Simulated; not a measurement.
**Single-point calculation of SrGaGeH**

SrGaGeH (P3m1, 4 atoms in the cell), computed with DFT, PBE, plane waves, PAW, no spin polarisation.

The structure derives from an entry of the Crystallography Open Database. The run did not end well.

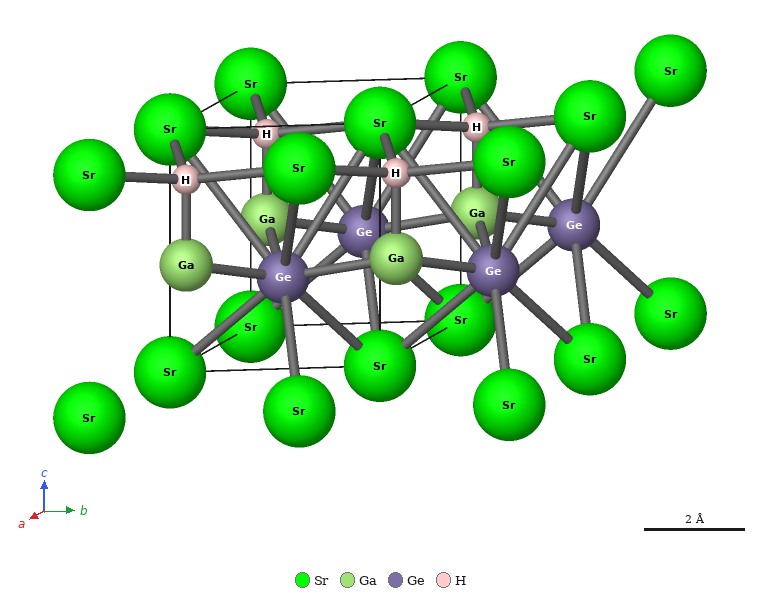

Fig. 1: The input geometry (ball-and-stick view of the cell of the calculation, repeated 2 × 2 × 1, seen slightly off an axis).

## Input
```yaml
crystal:
  lattice:
    - [4.2543944501, 0.0, 0.0]
    - [-2.1271972251, 3.6844136715, 0.0]
    - [0.0, 0.0, 5.0164358429]
  atoms:
    - { symbol: Sr, position: [0.0, 0.0, 2.26095e-05] }
    - { symbol: Ga, position: [0.6666666667, 0.3333333333, 0.5581054908] }
    - { symbol: Ge, position: [0.3333333333, 0.6666666667, 0.4365922207] }
    - { symbol: H, position: [0.6666666667, 0.3333333333, 0.9095796791] }
basis:
  ecutwfc: 420
kpoints:
  mp_grid: { grid: [12, 12, 8] }
hamiltonian:
  xc: pbe
scf:
  occupations: { method: gaussian, width: 0.02 }
  max_iter: 2
output:
  forces: true
  eigenvalues: true
  stress: true
```

Machine: 1 thread of Arm Neoverse V1, 24 GiB of memory available, shared host.

Run as:
```bash
dft run input.yaml --threads 1 --pin off --max-ram 2560MiB --backend cpu --events-out ev --progress --plain --runs-dir out
```

## Log
```
Engine: dft, aarch64-unknown-linux-gnu
Pseudopotentials: kind: paw
Pseudopotential: Sr, paw, valence charge 10, recommended cutoff 420 eV (normal), Sr.paw
Pseudopotential: Ga, paw, valence charge 13, recommended cutoff 420 eV (normal), Ga.paw
Pseudopotential: Ge, paw, valence charge 14, recommended cutoff 420 eV (normal), Ge.paw
Pseudopotential: H, paw, valence charge 1, recommended cutoff 420 eV (normal), H.paw
Functional definition: PBE
  parameter kappa = 0.804
  parameter beta = 0.06672455060314922
  exchange = pbe_x(kappa = kappa, mu = beta*pi^2/3)
  correlation = pbe_c(beta = beta)
Crystal: 4 atoms, lattice volume = 78.632 Å³
Basis set: ecut = 420 eV, 1511 PW (Γ), exchange–correlation on 60×60×72 points (8 copies of the dense FFT grid, shifted against one another)
Bands: 23, of which v1, the nominal top of the filled ones, is band 19 counted from 1 (18 counted from 0)
Symmetry: 6 space group operations
Space group: P3m1 (ITA 156), of the structure as read, at distance tolerance 4.3e-5 Å
k-points: 131 of 1152 (time reversal used)
Non-local potential: Sr, projectors of the file, l = 0: 3, l = 1: 2, l = 2: 2
Non-local potential: Ga, projectors of the file, l = 0: 2, l = 1: 2, l = 2: 3, l = 3: 1
Non-local potential: Ge, projectors of the file, l = 0: 2, l = 1: 2, l = 2: 3, l = 3: 1
Non-local potential: H, projectors of the file, l = 0: 2, l = 1: 1
PAW form: soft (Blöchl's): semilocal exchange-correlation on the pseudo side does not see the compensation charge
PAW one-centre angular grid: Sr, 110 points (default); XC on 64 Gauss nodes
PAW one-centre angular grid: Ga, 590 points (default); XC on 64 Gauss nodes
PAW one-centre angular grid: Ge, 590 points (default); XC on 64 Gauss nodes
PAW one-centre angular grid: H, 110 points (default); XC on 64 Gauss nodes
Initial density: superposition of atomic densities (neutral atoms: chi_scale 0, normalization atom), corrected by the library's trained network
Initial wavefunctions: pseudopotential atomic-orbital guess
Functional: x = pbe(κ = 0.804, μ = 0.2195149727645171), c = pbe(β = 0.06672455060314922)
SCF iter   1: F=—  HF=-11640.029119 eV  |F-HF|=—  |Δ(HF+E_count)|=         —  Δρ=2.67e-3  dr2=6.81e-3  ethr=1.77e-3  ⟨swp⟩=5.5  Hψ=36040  notcnv=0
preconditioner: auto → Resta (q_TF=auto, 2.417 Å⁻¹)  ε∞=3.0  [insulator: Δε(μ)=0.387 eV  Ē_g=17.714 eV  σ=0.020 eV  W_gap=1.00  n_scr=20 (ndim 8)  ℏωp=25.1 eV  f_vac=0.000  D(μ)=0.00/eV (n_scr^D=0)  ε∞_Penn≈3.0]
SCF iter   2: F=—  HF=-11640.028229 eV  |F-HF|=—  |Δ(HF+E_count)|=   8.90e-4  Δρ=1.48e-3  dr2=1.97e-3  ethr=1.79e-5  ⟨swp⟩=3.1  Hψ=16505  notcnv=0
Error: did not converge after 2 iterations: dr2 = 1.97e-3 (threshold 1.00e-7), under the density mixer `msr1`, which `scf.mixing.algorithm: auto` chose by the deck's other keys (type `scf.mixing.algorithm: msr1` to keep it); raise `scf.max_iter`, which need not help a stalled SCF, or adjust the mixing (`scf.mixing`) or, under a smearing, its width (`scf.occupations.width`, in either direction: another width is another result); this SCF holds its density and magnetisation to the symmetry operations that it keeps, and cannot end on a state that breaks one of them: if the state sought breaks one, re-run with `crystal.symmetry.detect: false`, without `crystal.symmetry.time_reversal: true`, on a non-collinear deck whose state breaks time reversal, with `crystal.symmetry.time_reversal: false` beside it (there exact exchange or a DFT+U term alone can polarise the run; a magnetic state wants starting moments), where the deck allows it (that run may end on another state, and need not converge either); this run sums exchange and correlation on more points than the dense box has (`basis.xc_grid`), where a deck that converges on the dense box may not converge: try another level (where the key is left out runs that use forces, runs that use the stress, dielectric runs by a finite field, finite-displacement phonons, runs of phonons.displacement_patterns under a GGA or a meta-GGA, phonons by method: dfpt, dielectric runs by the response, runs on support functions, runs on PAW files under a meta-GGA or a hybrid on one, runs at kind: all_electron or under a hybrid on a GGA, runs under a text's formulas of a gradient, and runs on PAW files that evaluate rPW86 or Becke's exchange or LYP's correlation can take a finer level, which can go by the root key accuracy; a number is taken as typed), or, where it is served, `1`, the dense box, on which forces and the stress change with where the atoms sit on the grid; a lower level also moves a field's Born charges, by the response (dielectric, § Limitations, in the input reference) or by a finite field; under a meta-GGA, try another mixer (`scf.mixing.algorithm: anderson` or `broyden`); mind that the stability of the state on which such a run converges can go unchecked at the default of `scf.lower_state_search`; see `basis.xc_grid`, Limitations — the other mixer that `auto` picks from is left to try (`scf.mixing.algorithm: broyden`); it can need more iterations, either can converge an SCF that the other leaves open, and the two can end on different states; the input reference at `scf.mixing.algorithm` says more, and from which start to try it
```

## Outcome

```tsv
quantity	value
outcome	not converged
space group (tolerance 0.01 Å)	P3m1 (156)
wall time	20 s
peak memory	0.48 GiB
```

## Diagnosis

The input was spoiled on purpose: too few SCF iterations. The cap is below what the field needs. The run did not converge: “did not converge after 2 iterations: dr2 = 1.97e-3 (threshold 1.00e-7), under the density mixer `msr1`, which `scf.mixing.algorithm: auto` chose by the deck's other keys (type `scf.mixing.algorithm: msr1` to keep it) …” Its last values are not results.
